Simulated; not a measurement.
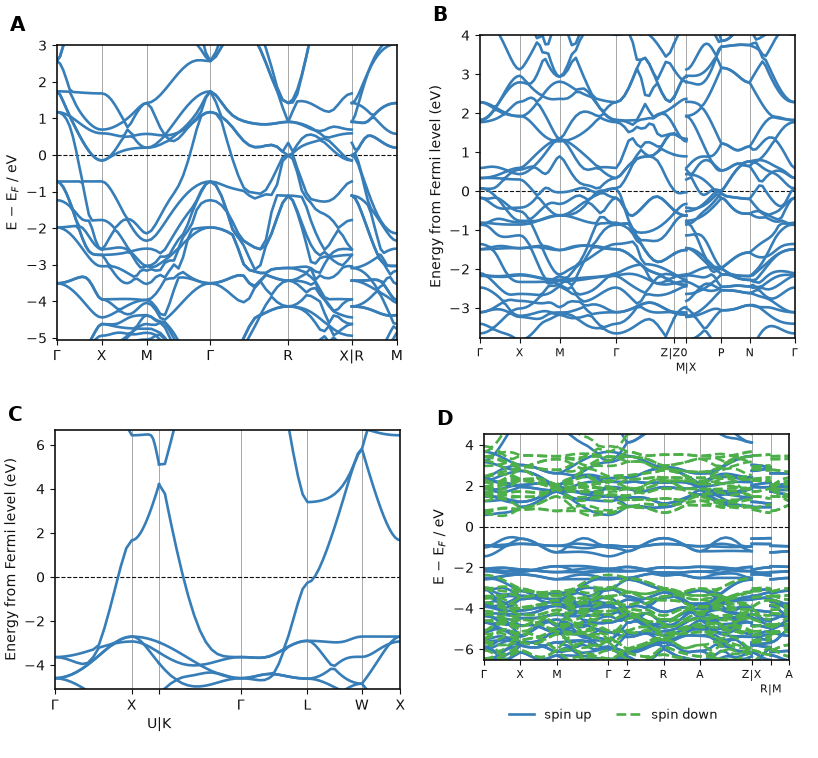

Four computed band structures (energies from the Fermi level, put mid-gap where there is a gap).

Match each plot to its system.
1. Zr₂Ni, space group I4/mcm (No. 140), 6 atoms in the cell; PBE, no spin polarisation, the program
2. Ta₂MnO₆, space group P4_2/mnm, 18 atoms in the cell; PBE, the program
3. TiPd₃, space group Pm-3m, 4 atoms in the cell; r2SCAN, the program
4. Ag, space group Fm-3m, 1 atom in the cell; PBE, the program

Answer. A is 3 (TiPd₃: metal, path Γ–X–M–Γ–R–X|R–M); B is 1 (Zr₂Ni: metal, path Γ–X–M–Γ–Z|Z0–M|X–P–N–Γ); C is 4 (Ag: metal, path Γ–X–U|K–Γ–L–W–X); D is 2 (Ta₂MnO₆: gap 1.0 eV, path Γ–X–M–Γ–Z–R–A–Z|X–R|M–A).

Cost: 4 timed runs behind this took 9.6 s to 1.8 min of wall time each, on 1 to 4 threads of various Intel Xeon processors (where recorded). Some hosts were shared, and the program was a development build.
